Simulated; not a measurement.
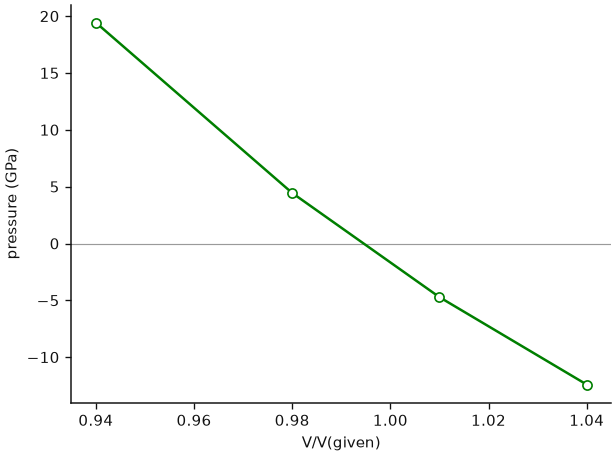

Plotted: pressure against V/V(given).

Method: periodic Kohn-Sham DFT of a crystal at fixed atoms, scaled to the stated factor times the given cell; pressure positive in compression, energy less spherical unpolarised free atoms. Level: PBEsol.

> For which of these solids was it computed?
A. InP, Fm-3m (No. 225), 23.3 Å³/atom
B. NbC, Fm-3m (No. 225), 10.6 Å³/atom
C. IrO₂, P4_2/mnm (No. 136), 10.6 Å³/atom

C, IrO₂: pressure from −12.4 GPa to 19.4 GPa. The others give: InP, pressure from −10.213 GPa to −5.247 GPa; NbC, pressure from −7.5 GPa to 37.3 GPa.

For InP, limits of the calculation: PAW files made with PBE; the volumes run don't bracket the minimum of the energy, so any equilibrium value is extrapolated.

For IrO₂, limits of the calculation: field gradient without spin-orbit coupling on heavy atoms; no gap: field gradients move with the k mesh; no spin-orbit coupling on heavy atoms; the atomic fractions, and in a volume scan the shape, are frozen while scaling, which makes layered, chain and framework solids too stiff.

Cost: 22 timed runs behind this (inputs of 2 to 6 atoms) took 3.9 to 40 s of wall time each (median 4.8 s), on 1 to 2 threads of various AMD EPYC, Arm Neoverse and Intel Xeon processors. The hosts were shared, and the program was a development build.
